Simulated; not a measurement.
## BaPb (Cmcm): the states at the Fermi level

```
CELL_PARAMETERS angstrom
2.69398 -6.39411 0.00000
2.69398 6.39411 0.00000
0.00000 0.00000 4.89468
ATOMIC_POSITIONS crystal
Ba 0.86697 0.13303 0.25000
Ba 0.13303 0.86697 0.75000
Pb 0.57703 0.42297 0.25000
Pb 0.42297 0.57703 0.75000
```

These are results of an electronic-structure code, DFT PBE, scalar-relativistic, plane waves, PAW; levels and slopes on a dense k mesh at the converged density, not measurements. No spin polarisation. Mesh 18×18×18, interpolated with the band slopes. Unrelaxed database geometry. The cell comes from a database of computed structures, not from a measurement.

Part 1: The sheets

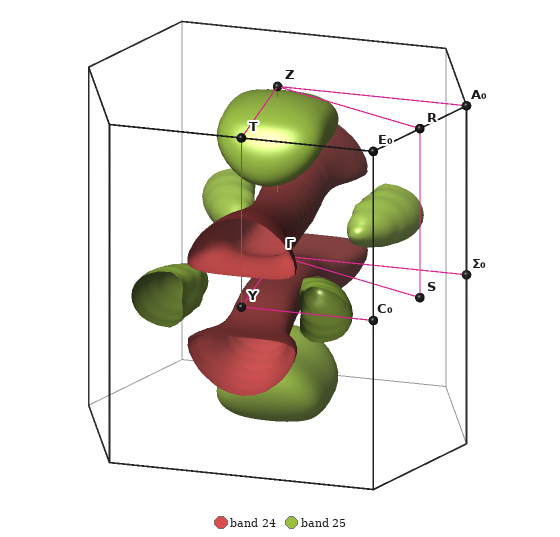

Computed Fermi surface of this crystal. Each colour is one band. The brighter face of a sheet looks towards empty states.

What does each sheet look like, and where are the electron and hole pockets?

Answer. Two bands cross the Fermi level.

Band 24: two open hole tubes parallel to Γ–Y.
Band 25: two electron pockets on the Γ–Z line (each 2.0 % of the zone) and two electron pockets on the Y–C₀ line (each 0.75 % of the zone).
A pocket cut by a face of the zone is counted once with the part on the opposite face.

Part 2: Weight on the atoms

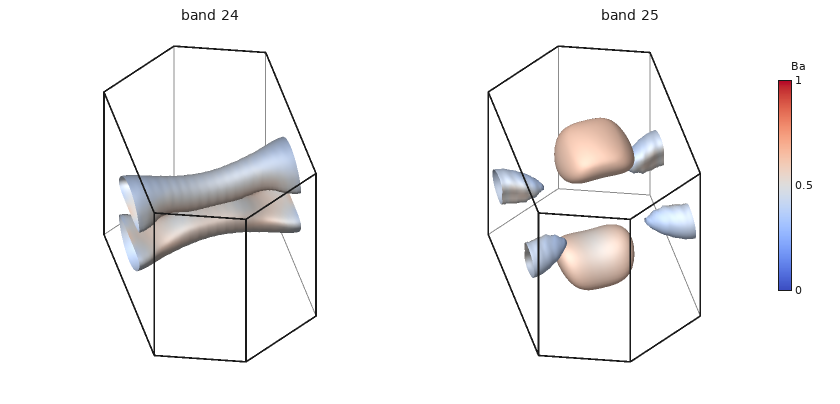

Fermi surface of this crystal, coloured by the weight of the states on Ba (Voronoi cells).

On which elements do the states at the Fermi level lie?

Answer. Band 24: Ba (50 %) and Pb (50 %). Band 25: Ba (56 %) and Pb (44 %).

Part 3: Cuts and bands

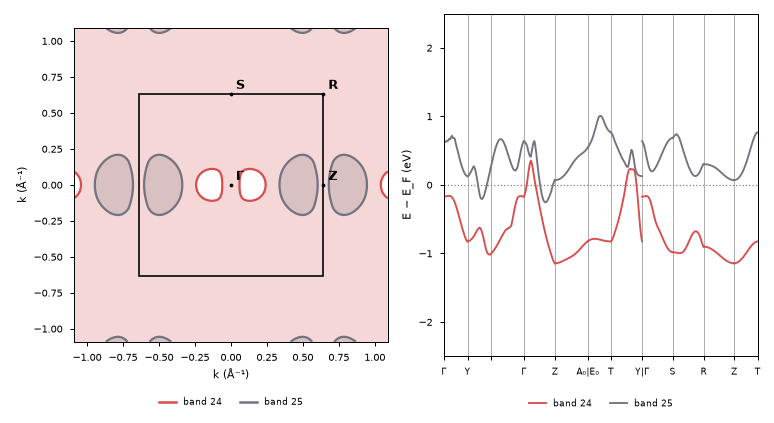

This crystal: cut through the Fermi surface in the plane through Γ, Z and S, filled states shaded, and the bands that cross the Fermi level.

Give each band's level at the labelled points, in eV from the Fermi level.

Answer.
```json
{"band": "band 24", "Γ": "−0.17", "Y": "−0.82", "T": "−0.82", "Z": "−1.14", "S": "−0.98", "R": "−0.90"}
{"band": "band 25", "Γ": "+0.64", "Y": "+0.13", "T": "+0.77", "Z": "+0.07", "S": "+0.68", "R": "+0.30"}
```

Negative values are filled states.

Part 4: Nesting

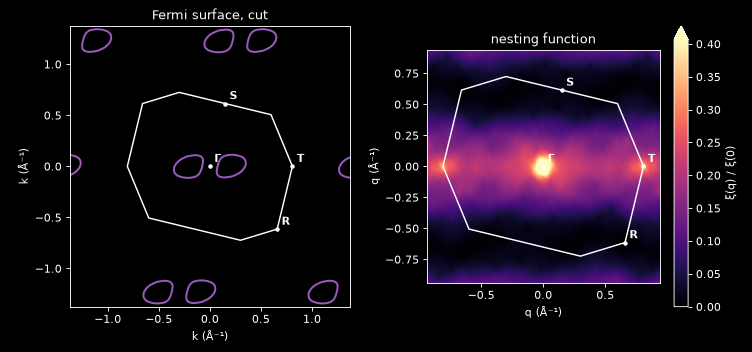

This crystal: a cut of the Fermi surface and the nesting function ξ(q) = Σ δ(ε_k) δ(ε_k+q) over all sheets (each δ a Gaussian as wide as the level changes between mesh points, at least 0.03 eV; heights depend on it), both in the plane through Γ, T and S.

Where does the nesting function have its highest maximum apart from q = 0?

Answer. The highest maximum lies at T, at q = (−0.50, 0.50, −0.50) in units of the primitive reciprocal vectors. It reaches 0.37 of the value at q = 0, against a mean of 0.10. A peak of ξ alone doesn't prove an instability there.

Part 5: Speeds

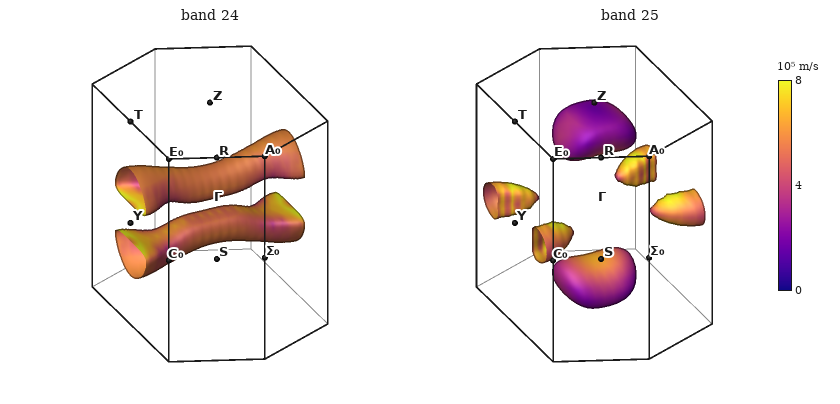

Fermi surface of this crystal, coloured by the Fermi speed.

How fast are the electrons on each sheet?

Answer. Band 24: 4.2 to 7.6 × 10⁵ m/s over most of the sheet, 5.4 × 10⁵ m/s on average over states. Band 25: 2.1 to 7.8 × 10⁵ m/s over most of the sheet, 3.8 × 10⁵ m/s on average over states.

Which of these bands adds most to the density of states at the Fermi level?

Answer. Band 25, with 0.79 of 1.3 states/eV per cell.

Spin-orbit coupling is left out; with Ba and Pb it can split, shift or remove sheets. Necks and pockets thinner than about two mesh steps aren't resolved, so separate pockets may in truth be joined.

Cost: 5.1 min on 1 thread of Arm Neoverse V1, with other jobs on the host, peak memory 2.1 GiB.
